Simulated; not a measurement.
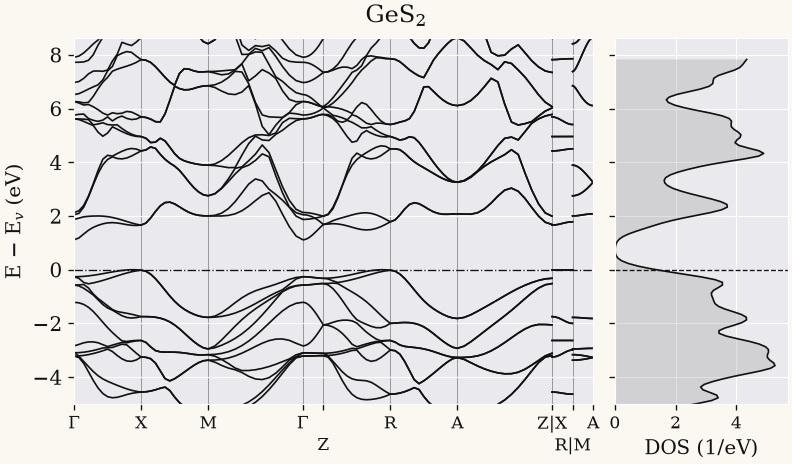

Band structure and density of states. Energies are counted from the top of the valence band. The DOS curve is built from the levels of the k mesh with Gaussians 0.55 eV wide, which also blur the band edges; ripples of that width can come from the mesh.

The input:

```yaml
crystal:
  lattice:
    - [3.48734955, 0.0, 0.0]
    - [0.0, 3.48734955, 0.0]
    - [0.0, 0.0, 11.38042621]
  atoms:
    - { symbol: Ge, position: [0.5, 0.5, 0.0] }
    - { symbol: Ge, position: [0.0, 0.0, 0.5] }
    - { symbol: S, position: [0.5, 0.0, 0.12345634] }
    - { symbol: S, position: [0.5, 0.0, 0.62345634] }
    - { symbol: S, position: [0.0, 0.5, 0.37654366] }
    - { symbol: S, position: [0.0, 0.5, 0.87654366] }
hamiltonian:
  xc: pbe
  pseudopotentials: { kind: paw }
kpoints:
  mp_grid: { grid: [8, 8, 3] }
  band_path:
    path:
      - [[0.0, 0.0, 0.0], [0.0, 0.5, 0.0], [0.5, 0.5, 0.0], [0.0, 0.0, 0.0], [0.0, 0.0, 0.5], [0.0, 0.5, 0.5], [0.5, 0.5, 0.5], [0.0, 0.0, 0.5]]
      - [[0.0, 0.5, 0.0], [0.0, 0.5, 0.5]]
      - [[0.5, 0.5, 0.0], [0.5, 0.5, 0.5]]
    npoints: 14
scf:
  occupations: { method: fermi_dirac, width: 0.05 }
  n_extra_bands: 15
output:
  forces: true
  stress: true
  eigenvalues: true
  fatbands: false
```

System: GeS2, space group P4_2/nmc (No. 137), 6 atoms in the cell.

Level of theory: PBE, built-in PAW, no spin polarisation, no spin-orbit coupling, 8×8×3 k mesh, 420 eV cutoff, Fermi-Dirac smearing of 0.05 eV.

**Is there a gap? Give its size, its kind and where the band edges lie.**

The bands leave a gap. The gap along this path is 1.12 eV and indirect, from the valence-band top between Γ and X to the conduction-band bottom at Γ; the smallest direct gap is 1.38 eV, at Γ. At X the top valence band lies only 0.02 eV lower.

**What are the direct gaps at Γ, X and M?**

The direct gaps are 1.38 eV at Γ, 1.68 eV at X and 3.78 eV at M.

Spin-orbit coupling is left out, which matters for Ge. LDA, GGA and most meta-GGA functionals understate gaps. Most measured crystals of this composition in the Crystallography Open Database have another space group (No. 14).

Run time: a run of the PBE band structure behind this (6 atoms in its input) took 17 s of wall time on one thread of Intel Xeon at 2.3 GHz, with a peak memory of 0.59 GiB. Launch command: `dft run input.yaml --threads 1 --pin off --max-ram 3584MiB --backend cpu --events-out ev --progress --plain --runs-dir out`. The host was shared, so the time is rough. The program was a development build.
